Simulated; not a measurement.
# Run report: ScSi15C16, geometry relaxation (part 1 of 3)

ScSi15C16 (defect cell, 32 atoms in the cell), computed with DFT PBE, scalar-relativistic, plane waves, PAW, spin-polarised.

The structure derives from a Materials Project entry. It belongs to a series of runs on one base structure; here: Sc_Si, charge +0, atoms relaxed at the host's cell.

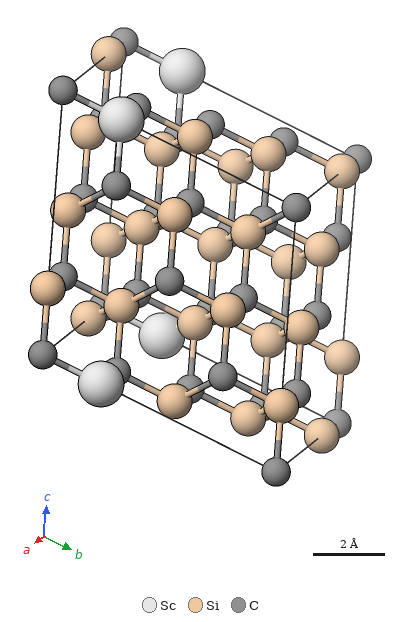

Fig. 1: The input geometry (ball-and-stick view of the cell of the calculation, seen slightly off an axis).

### Input
```yaml
crystal:
  lattice:
    - [-4.3797259409, -4.3797259409, 4.3797259409]
    - [4.3797259409, 4.3797259409, 4.3797259409]
    - [-4.3797259409, 4.3797259409, -4.3797259409]
  atoms:
    - { symbol: Sc, position: [0.0, 0.25, 0.0], spin: 0.2 }
    - { symbol: Si, position: [0.25, 0.25, 0.75] }
    - { symbol: Si, position: [0.0, 0.5, 0.75] }
    - { symbol: Si, position: [0.5, 0.25, 0.5] }
    - { symbol: Si, position: [0.25, 0.5, 0.5] }
    - { symbol: Si, position: [0.0, 0.75, 0.5] }
    - { symbol: Si, position: [0.75, 0.25, 0.25] }
    - { symbol: Si, position: [0.5, 0.5, 0.25] }
    - { symbol: Si, position: [0.25, 0.75, 0.25] }
    - { symbol: Si, position: [0.0, 0.0, 0.25] }
    - { symbol: Si, position: [0.75, 0.5, 0.0] }
    - { symbol: Si, position: [0.5, 0.75, 0.0] }
    - { symbol: Si, position: [0.25, 0.0, 0.0] }
    - { symbol: Si, position: [0.75, 0.75, 0.75] }
    - { symbol: Si, position: [0.5, 0.0, 0.75] }
    - { symbol: Si, position: [0.75, 0.0, 0.5] }
    - { symbol: C, position: [0.25, 0.5, 0.25], spin: 0.2 }
    - { symbol: C, position: [0.5, 0.5, 0.0] }
    - { symbol: C, position: [0.25, 0.75, 0.0] }
    - { symbol: C, position: [0.75, 0.5, 0.75] }
    - { symbol: C, position: [0.5, 0.75, 0.75] }
    - { symbol: C, position: [0.25, 0.0, 0.75] }
    - { symbol: C, position: [0.0, 0.5, 0.5] }
    - { symbol: C, position: [0.75, 0.75, 0.5] }
    - { symbol: C, position: [0.5, 0.0, 0.5] }
    - { symbol: C, position: [0.25, 0.25, 0.5] }
    - { symbol: C, position: [0.0, 0.75, 0.25] }
    - { symbol: C, position: [0.75, 0.0, 0.25] }
    - { symbol: C, position: [0.5, 0.25, 0.25] }
    - { symbol: C, position: [0.0, 0.0, 0.0], spin: 0.2 }
    - { symbol: C, position: [0.75, 0.25, 0.0], spin: 0.2 }
    - { symbol: C, position: [0.0, 0.25, 0.75], spin: 0.2 }
  host:
    lattice:
      - [0.0, 2.1898629705, 2.1898629705]
      - [2.1898629705, 0.0, 2.1898629705]
      - [2.1898629705, 2.1898629705, 0.0]
    atoms:
      - { symbol: Si, position: [0.25, 0.25, 0.25] }
      - { symbol: C, position: [0.0, 0.0, 0.0] }
basis:
  ecutwfc: 420
  xc_grid: 2
kpoints:
  mp_grid: { grid: [2, 2, 2], shift: [0.5, 0.5, 0.5] }
hamiltonian:
  xc: pbe
scf:
  occupations: { method: gaussian, width: 0.02 }
  lower_state_search: "off"
output:
  forces: true
  stress: false
  eigenvalues: true
  populations: true
  charged_corrections:
    defect_position: [0.0, 0.25, 0.0]
    epsilon: [[10.3875, 0.0, 0.0], [0.0, 10.3875, 0.0], [0.0, 0.0, 10.3875]]
  write_density: true
  write_potential: true
  elf: true
  volumetric_format: npy
magnetization:
  spin_polarized: true
relax:
  adjacent_minimum: "off"
  f_tol: 0.03
  max_steps: 40
```

Machine: 8 threads of Arm Neoverse V1, 24 GiB of memory available, shared host.

Command:
```bash
dft run input.yaml --threads 8 --pin off --max-ram 16384MiB --backend cpu --events-out ev --progress --plain --runs-dir out
```

### Output
```
Engine: dft, aarch64-unknown-linux-gnu
Pseudopotentials: kind: paw
Pseudopotential: Sc, paw, valence charge 11, recommended cutoff 420 eV (normal), Sc.paw
Pseudopotential: Si, paw, valence charge 4, recommended cutoff 420 eV (normal), Si.paw
Pseudopotential: C, paw, valence charge 4, recommended cutoff 420 eV (normal), C.paw
Functional definition: PBE
  parameter kappa = 0.804
  parameter beta = 0.06672455060314922
  exchange = pbe_x(kappa = kappa, mu = beta*pi^2/3)
  correlation = pbe_c(beta = beta)
Crystal: 32 atoms, lattice volume = 336.048 Å³
Basis set: ecut = 420 eV, 6603 PW (Γ), exchange–correlation on 108×108×108 points (8 copies of the dense FFT grid, shifted against one another)
Bands: 100, of which v1, the nominal top of the filled ones, is band 68 counted from 1 (67 counted from 0)
Symmetry: 24 space group operations
Space group: I-43m (ITA 217), of the structure as read, at distance tolerance 7.0e-5 Å
Magnetic group: BNS 217.78 (UNI 1580), of the structure as read, at distance tolerance 7.0e-5 Å
k-points: 2 of 8 (time reversal used)
Non-local potential: Sc, projectors of the file, l = 0: 3, l = 1: 2, l = 2: 3, l = 3: 1
Non-local potential: Si, projectors of the file, l = 0: 2, l = 1: 2, l = 2: 2
Non-local potential: C, projectors of the file, l = 0: 2, l = 1: 2, l = 2: 1
PAW form: soft (Blöchl's): semilocal exchange-correlation on the pseudo side does not see the compensation charge
PAW one-centre angular grid: Sc, 590 points (default); XC on 64 Gauss nodes
PAW one-centre angular grid: Si, 110 points (default); XC on 64 Gauss nodes
PAW one-centre angular grid: C, 110 points (default); XC on 64 Gauss nodes
Initial density: superposition of atomic densities (chi_scale 0.1, normalization cell, long waves kept (reshape's long-wave potential 0.09 eV rms))
Starting moments: Σ|m| = 1 μB on 5 of 32 sites
Initial wavefunctions: pseudopotential atomic-orbital guess
Functional: x = pbe(κ = 0.804, μ = 0.2195149727645171), c = pbe(β = 0.06672455060314922)
SCF iter   1: F=—  HF=-15722.303936 eV  |F-HF|=—  |Δ(HF+E_count)|=         —  Δρ=7.79e-2 (↑7.42e-2 ↓7.79e-2)  dr2=1.15e2  dr2_m=6.58e-2  M=0.228 μB ∫|m|=0.322 μB  β_m=0.30  ethr=3.10e-3  ⟨swp⟩=6.0  Hψ=1711  notcnv=0  defer=48
preconditioner: auto → Resta (q_TF=auto, 2.344 Å⁻¹)  ε∞=4.6  [insulator: Δε(μ)=0.063 eV  Ē_g=11.999 eV  σ=0.020 eV  W_gap=0.51  n_scr=78 (ndim 8)  ℏωp=22.8 eV  f_vac=0.000  D(μ)=35.13/eV (n_scr^D=458)  ε∞_Penn≈4.6]
spin=Collinear: Resta preconditioning applied to the charge; magnetization (m = ρ↑ − ρ↓) channel mixes plain (no charge-response kernel on spin).
SCF iter   2: F=—  HF=-15698.902621 eV  |F-HF|=—  |Δ(HF+E_count)|=    2.34e1  Δρ=4.34e-2 (↑4.34e-2 ↓4.27e-2)  dr2=3.62e1  dr2_m=2.70e-2  M=0.936 μB ∫|m|=0.949 μB  β_m=0.30  ethr=3.10e-3  ⟨swp⟩=3.5  Hψ=776  notcnv=0  defer=105
SCF iter   3: F=—  HF=-15689.545388 eV  |F-HF|=—  |Δ(HF+E_count)|=    9.36e0  Δρ=1.61e-2 (↑1.54e-2 ↓1.61e-2)  dr2=2.23e0  dr2_m=2.24e-2  M=1.000 μB ∫|m|=1.019 μB  β_m=1.00  ethr=3.10e-3  ⟨swp⟩=4.2  Hψ=1029  notcnv=0  defer=96
SCF iter   4: F=—  HF=-15689.296136 eV  |F-HF|=—  |Δ(HF+E_count)|=   2.49e-1  Δρ=7.07e-3 (↑7.06e-3 ↓7.07e-3)  dr2=6.07e-1  dr2_m=5.40e-4  M=1.000 μB ∫|m|=1.036 μB  β_m=0.30  ethr=1.65e-3  ⟨swp⟩=2.8  Hψ=574  notcnv=0  defer=96
SCF iter   5: F=—  HF=-15689.278692 eV  |F-HF|=—  |Δ(HF+E_count)|=   1.74e-2  Δρ=3.12e-3 (↑2.79e-3 ↓3.12e-3)  dr2=1.99e-1  dr2_m=3.66e-4  M=1.000 μB ∫|m|=1.037 μB  β_m=0.30  ethr=4.49e-4  ⟨swp⟩=3.0  Hψ=596  notcnv=0  defer=96
Mixer restart at iter 5: flushing history
spin-set hold released at iteration 5 (site moments contracting): the magnetisation degrees of freedom join the quasi-Newton model from the next iteration; the mixer history was flushed
SCF iter   6: F=—  HF=-15689.254768 eV  |F-HF|=—  |Δ(HF+E_count)|=   2.39e-2  Δρ=1.56e-3 (↑1.53e-3 ↓1.56e-3)  dr2=3.99e-2  dr2_m=1.74e-4  M=1.000 μB ∫|m|=1.040 μB  β_m=0.42  ethr=1.47e-4  ⟨swp⟩=3.0  Hψ=393  notcnv=0  defer=96
SCF iter   7: F=—  HF=-15689.256574 eV  |F-HF|=—  |Δ(HF+E_count)|=   1.81e-3  Δρ=7.12e-4 (↑7.02e-4 ↓7.12e-4)  dr2=5.79e-3  dr2_m=8.50e-5  M=1.000 μB ∫|m|=1.044 μB  β_m=0.71  ethr=2.95e-5  ⟨swp⟩=3.5  Hψ=626  notcnv=0  defer=96
SCF iter   8: F=—  HF=-15689.260604 eV  |F-HF|=—  |Δ(HF+E_count)|=   4.03e-3  Δρ=1.45e-4 (↑1.34e-4 ↓1.45e-4)  dr2=3.22e-4  dr2_m=6.67e-7  M=1.000 μB ∫|m|=1.049 μB  β_m=0.66  ethr=4.29e-6  ⟨swp⟩=2.0  Hψ=688  notcnv=0  defer=96
iter 9 did not close the SCF: its close was put off for a magnetic moment that had not settled (scf_convergence_deferred on its scf_iter line)
SCF iter   9: F=-15689.260549 eV  HF=-15689.260550 eV  |F-HF|=1.21e-6  |Δ(HF+E_count)|=   5.38e-5  Δρ=3.79e-5 (↑3.33e-5 ↓3.79e-5)  dr2=1.64e-5  dr2_m=1.09e-7  M=1.000 μB ∫|m|=1.049 μB  β_m=0.75  ethr=1.67e-8  ⟨swp⟩=18.0  Hψ=3865  notcnv=0
SCF iter  10: F=-15689.260556 eV  HF=-15689.260556 eV  |F-HF|=1.65e-7  |Δ(HF+E_count)|=   5.58e-6  Δρ=9.37e-6 (↑9.13e-6 ↓9.37e-6)  dr2=7.76e-7  dr2_m=2.05e-8  M=1.000 μB ∫|m|=1.049 μB  ethr=1.21e-8  ⟨swp⟩=9.0  Hψ=2700  notcnv=0
SCF 1 converged in 10 iterations: F = -15689.260556 eV  dr2 = 7.76e-7
  greatest PAW one-centre occupation: 0.998 electrons in one spin orbital (limit 2), on the Sc atom at site 0 (counted from 0), in its partial waves of l = 0
relax step   1: F+E_penalty+E_count = -15689.26055584 eV  Δ(F+E_penalty+E_count) = +0.000e0 eV  max|allowed force component| = 3.382e0 eV/Å  Δτ_max = 0.0000 Å  (10 SCF iters, dr2 threshold 2.25e-5 eV, accepted)
Initial density: handed on by an earlier stage of this run
Starting moments: Σ|m| = 1 μB on 5 of 32 sites; this step starts from the density that it was given
Initial wavefunctions: those handed on with the density
iter 1 solved again at ethr=1.60e-3 eV; its pass at ethr=3.10e-3 eV (dr2=2.17e0 eV) is discarded
SCF iter   1: F=—  HF=-15691.847759 eV  |F-HF|=—  |Δ(HF+E_count)|=         —  Δρ=8.69e-3 (↑8.59e-3 ↓8.69e-3)  dr2=2.22e0  dr2_m=5.32e-3  M=1.000 μB ∫|m|=1.054 μB  β_m=0.30  ethr=1.60e-3  ⟨swp⟩=1.0  Hψ=1448  notcnv=0  defer=88
preconditioner: auto → Resta (q_TF=auto, 2.344 Å⁻¹)  ε∞=4.9  [insulator: Δε(μ)=0.041 eV  Ē_g=11.528 eV  σ=0.020 eV  W_gap=0.66  n_scr=78 (ndim 8)  ℏωp=22.8 eV  f_vac=0.000  D(μ)=39.72/eV (n_scr^D=554)  ε∞_Penn≈4.9]
spin=Collinear: Resta preconditioning applied to the charge; magnetization (m = ρ↑ − ρ↓) channel mixes plain (no charge-response kernel on spin).
SCF iter   2: F=—  HF=-15691.444919 eV  |F-HF|=—  |Δ(HF+E_count)|=   4.03e-1  Δρ=5.06e-3 (↑4.89e-3 ↓5.06e-3)  dr2=7.01e-1  dr2_m=2.04e-3  M=1.000 μB ∫|m|=1.055 μB  β_m=0.48  ethr=1.60e-3  ⟨swp⟩=2.5  Hψ=368  notcnv=0  defer=88
SCF iter   3: F=—  HF=-15691.261525 eV  |F-HF|=—  |Δ(HF+E_count)|=   1.83e-1  Δρ=1.18e-3 (↑1.18e-3 ↓1.18e-3)  dr2=1.61e-2  dr2_m=1.48e-4  M=1.000 μB ∫|m|=1.053 μB  β_m=0.69  ethr=5.19e-4  ⟨swp⟩=3.2  Hψ=535  notcnv=0  defer=88
SCF iter   4: F=—  HF=-15691.257832 eV  |F-HF|=—  |Δ(HF+E_count)|=   3.69e-3  Δρ=3.95e-4 (↑3.95e-4 ↓3.59e-4)  dr2=3.35e-3  dr2_m=7.18e-6  M=1.000 μB ∫|m|=1.053 μB  β_m=0.74  ethr=1.19e-5  ⟨swp⟩=3.0  Hψ=772  notcnv=0  defer=96
SCF iter   5: F=—  HF=-15691.257172 eV  |F-HF|=—  |Δ(HF+E_count)|=   6.59e-4  Δρ=8.46e-5 (↑7.98e-5 ↓8.46e-5)  dr2=8.28e-5  dr2_m=6.38e-7  M=1.000 μB ∫|m|=1.053 μB  β_m=0.82  ethr=2.48e-6  ⟨swp⟩=2.5  Hψ=604  notcnv=0  defer=96
SCF iter   6: F=-15691.257181 eV  HF=-15691.257184 eV  |F-HF|=3.03e-6  |Δ(HF+E_count)|=   1.23e-5  Δρ=2.51e-5 (↑2.51e-5 ↓2.31e-5)  dr2=8.13e-6  dr2_m=1.26e-8  M=1.000 μB ∫|m|=1.053 μB  ethr=6.13e-8  ⟨swp⟩=17.8  Hψ=3594  notcnv=0
SCF 2 converged in 6 iterations: F = -15691.257181 eV  dr2 = 8.13e-6
relax step   2: F+E_penalty+E_count = -15691.25718145 eV  Δ(F+E_penalty+E_count) = -1.997e0 eV  max|allowed force component| = 1.137e0 eV/Å  Δτ_max = 0.1376 Å  (6 SCF iters, dr2 threshold 1.00e-4 eV, accepted)
iter 1 solved again at ethr=5.97e-4 eV; its pass at ethr=3.10e-3 eV (dr2=8.06e-1 eV) is discarded
SCF iter   1: F=—  HF=-15691.766411 eV  |F-HF|=—  |Δ(HF+E_count)|=         —  Δρ=5.36e-3 (↑5.33e-3 ↓5.36e-3)  dr2=8.20e-1  dr2_m=1.21e-3  M=1.000 μB ∫|m|=1.054 μB  β_m=0.30  ethr=5.97e-4  ⟨swp⟩=1.0  Hψ=1179  notcnv=0  defer=95
preconditioner: auto → Resta (q_TF=auto, 2.344 Å⁻¹)  ε∞=5.0  [insulator: Δε(μ)=0.050 eV  Ē_g=11.459 eV  σ=0.020 eV  W_gap=0.67  n_scr=78 (ndim 8)  ℏωp=22.8 eV  f_vac=0.000  D(μ)=38.75/eV (n_scr^D=554)  ε∞_Penn≈5.0]
spin=Collinear: Resta preconditioning applied to the charge; magnetization (m = ρ↑ − ρ↓) channel mixes plain (no charge-response kernel on spin).
SCF iter   2: F=—  HF=-15691.617600 eV  |F-HF|=—  |Δ(HF+E_count)|=   1.49e-1  Δρ=3.06e-3 (↑2.94e-3 ↓3.06e-3)  dr2=2.44e-1  dr2_m=5.47e-4  M=1.000 μB ∫|m|=1.054 μB  β_m=0.47  ethr=5.97e-4  ⟨swp⟩=2.8  Hψ=356  notcnv=0  defer=95
SCF iter   3: F=—  HF=-15691.553779 eV  |F-HF|=—  |Δ(HF+E_count)|=   6.38e-2  Δρ=7.63e-4 (↑7.63e-4 ↓7.58e-4)  dr2=6.19e-3  dr2_m=1.25e-4  M=1.000 μB ∫|m|=1.053 μB  β_m=0.62  ethr=1.81e-4  ⟨swp⟩=3.0  Hψ=470  notcnv=0  defer=95
SCF iter   4: F=—  HF=-15691.552218 eV  |F-HF|=—  |Δ(HF+E_count)|=   1.56e-3  Δρ=1.93e-4 (↑1.93e-4 ↓1.58e-4)  dr2=6.41e-4  dr2_m=8.09e-6  M=1.000 μB ∫|m|=1.052 μB  β_m=0.62  ethr=4.59e-6  ⟨swp⟩=2.0  Hψ=698  notcnv=0  defer=102
iter 5 did not close the SCF: its close was put off for a magnetic moment that had not settled (scf_convergence_deferred on its scf_iter line)
SCF iter   5: F=-15691.552148 eV  HF=-15691.552141 eV  |F-HF|=7.70e-6  |Δ(HF+E_count)|=   7.78e-5  Δρ=8.07e-5 (↑7.43e-5 ↓8.07e-5)  dr2=5.04e-5  dr2_m=3.33e-6  M=1.000 μB ∫|m|=1.052 μB  β_m=0.81  ethr=5.98e-8  ⟨swp⟩=17.2  Hψ=3647  notcnv=0
SCF iter   6: F=-15691.552152 eV  HF=-15691.552155 eV  |F-HF|=2.18e-6  |Δ(HF+E_count)|=   1.41e-5  Δρ=1.51e-5 (↑1.50e-5 ↓1.51e-5)  dr2=3.90e-6  dr2_m=7.12e-8  M=1.000 μB ∫|m|=1.052 μB  ethr=3.74e-8  ⟨swp⟩=9.5  Hψ=2814  notcnv=0
SCF 3 converged in 6 iterations: F = -15691.552152 eV  dr2 = 3.90e-6
relax step   3: F+E_penalty+E_count = -15691.55215247 eV  Δ(F+E_penalty+E_count) = -2.950e-1 eV  max|allowed force component| = 2.407e-1 eV/Å  Δτ_max = 0.0694 Å  (6 SCF iters, dr2 threshold 8.08e-5 eV, accepted)
SCF iter   1: F=—  HF=-15691.600489 eV  |F-HF|=—  |Δ(HF+E_count)|=         —  Δρ=1.20e-3 (↑1.10e-3 ↓1.20e-3)  dr2=2.38e-2  dr2_m=9.61e-5  M=1.000 μB ∫|m|=1.053 μB  β_m=0.30  ethr=8.08e-4  ⟨swp⟩=4.0  Hψ=726  notcnv=0  defer=102
preconditioner: auto → Resta (q_TF=auto, 2.344 Å⁻¹)  ε∞=5.0  [insulator: Δε(μ)=0.054 eV  Ē_g=11.382 eV  σ=0.020 eV  W_gap=0.67  n_scr=78 (ndim 8)  ℏωp=22.8 eV  f_vac=0.000  D(μ)=38.65/eV (n_scr^D=554)  ε∞_Penn≈5.0]
spin=Collinear: Resta preconditioning applied to the charge; magnetization (m = ρ↑ − ρ↓) channel mixes plain (no charge-response kernel on spin).
SCF iter   2: F=—  HF=-15691.596442 eV  |F-HF|=—  |Δ(HF+E_count)|=   4.05e-3  Δρ=7.74e-4 (↑7.24e-4 ↓7.74e-4)  dr2=9.60e-3  dr2_m=4.39e-5  M=1.000 μB ∫|m|=1.053 μB  β_m=0.55  ethr=1.76e-5  ⟨swp⟩=1.8  Hψ=468  notcnv=0  defer=102
SCF iter   3: F=—  HF=-15691.593694 eV  |F-HF|=—  |Δ(HF+E_count)|=   2.75e-3  Δρ=1.47e-4 (↑1.43e-4 ↓1.47e-4)  dr2=2.45e-4  dr2_m=2.50e-6  M=1.000 μB ∫|m|=1.053 μB  β_m=0.63  ethr=7.11e-6  ⟨swp⟩=2.0  Hψ=508  notcnv=0  defer=102
SCF iter   4: F=—  HF=-15691.593559 eV  |F-HF|=—  |Δ(HF+E_count)|=   1.35e-4  Δρ=4.69e-5 (↑4.69e-5 ↓4.50e-5)  dr2=2.64e-5  dr2_m=2.61e-7  M=1.000 μB ∫|m|=1.053 μB  β_m=0.81  ethr=1.81e-7  ⟨swp⟩=3.0  Hψ=581  notcnv=0  defer=102
SCF iter   5: F=-15691.593562 eV  HF=-15691.593562 eV  |F-HF|=8.13e-7  |Δ(HF+E_count)|=   2.96e-6  Δρ=1.07e-5 (↑9.70e-6 ↓1.07e-5)  dr2=1.67e-6  dr2_m=4.80e-9  M=1.000 μB ∫|m|=1.053 μB  ethr=2.68e-9  ⟨swp⟩=16.5  Hψ=3310  notcnv=0
SCF 4 converged in 5 iterations: F = -15691.593562 eV  dr2 = 1.67e-6
relax step   4: F+E_penalty+E_count = -15691.59356157 eV  Δ(F+E_penalty+E_count) = -4.141e-2 eV  max|allowed force component| = 1.446e-2 eV/Å  Δτ_max = 0.0140 Å  (5 SCF iters, dr2 threshold 3.62e-6 eV, accepted)
iter 1 solved again at ethr=1.23e-9 eV; its pass at ethr=3.10e-3 eV (dr2=1.67e-6 eV) is discarded
```

Timing: the PBE relaxation behind this (32 atoms in its input) took 21 s of wall time on 8 threads of Arm Neoverse V1. The machine was shared with other jobs. The program was a development build.
